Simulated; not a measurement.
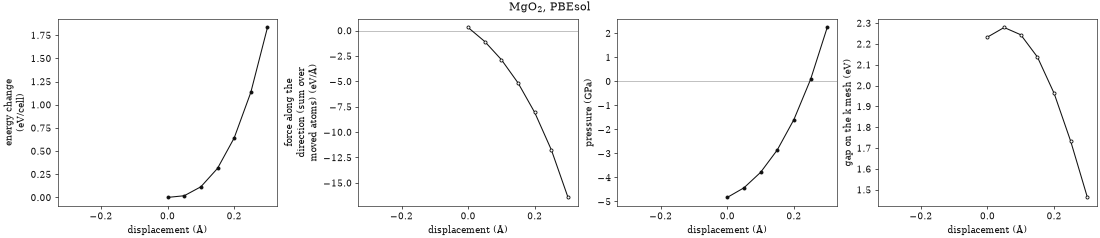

Plotted: energy change, force along the direction (sum over moved atoms), pressure and gap on the k mesh against displacement for MgO₂, space group R-3m (No. 166).

Structure:
```yaml
crystal:
  lattice:
    - [-3.20952, -1.85302, 3.49398]
    - [3.20952, -1.85302, 3.49398]
    - [0.00000, 3.70604, 3.49398]
  atoms:
    - { symbol: Mg, position: [0.00000, 0.00000, 0.00000] }
    - { symbol: Mg, position: [0.50000, 0.50000, 0.00000] }
    - { symbol: Mg, position: [0.50000, 0.00000, 0.50000] }
    - { symbol: Mg, position: [0.00000, 0.50000, 0.50000] }
    - { symbol: O, position: [0.42879, 0.42879, 0.42879] }
    - { symbol: O, position: [0.92879, 0.92879, 0.42879] }
    - { symbol: O, position: [0.92879, 0.42879, 0.92879] }
    - { symbol: O, position: [0.42879, 0.92879, 0.92879] }
    - { symbol: O, position: [0.57121, 0.57121, 0.57121] }
    - { symbol: O, position: [0.07121, 0.07121, 0.57121] }
    - { symbol: O, position: [0.07121, 0.57121, 0.07121] }
    - { symbol: O, position: [0.57121, 0.07121, 0.07121] }
```

Computed with an electronic-structure code: one atom of a crystal moved along a line, all else fixed, by plane-wave density functional theory with PAW datasets, free energies less that of the undisturbed cell, pressure positive in compression; scalar-relativistic. Level: PBEsol, no spin polarisation.

```csv
setting,value
wave cutoff,420 eV
k mesh,6×6×6
occupations,Gaussian
smearing width,0.05 eV
k shift,"(0, 0, 0) (mesh steps)"
start,as given
moved atom,5
direction,"(0, 0, 1) (Cartesian unit vector)"
```

The points at displacement −0.30 Å, −0.20 Å and −0.10 Å are left out of the plot. What values does the calculation give there?

```csv
displacement (Å),energy change (eV/cell),force along the direction (sum over moved atoms) (eV/Å),pressure (GPa),gap on the k mesh (eV)
-0.30,0.75,3.7,-3.976,0.750
-0.20,0.40,3.2,-4.708,1.254
-0.10,0.13,2.1,-5.052,1.853
```

Keep in mind: reference crystal is not relaxed.

Run times: 10 of the runs behind this (PBEsol single point; inputs of 12 atoms) took 18 to 29 s of wall time each (median 20 s), on 2 threads of Intel Xeon at 2.5 GHz (Skylake/Cascade Lake). Launch command: `dft run input.yaml --threads 2 --pin off --max-ram 5120MiB --backend cpu --events-out ev --progress --plain --runs-dir out`. The hosts were shared with other jobs. The program was a development build.
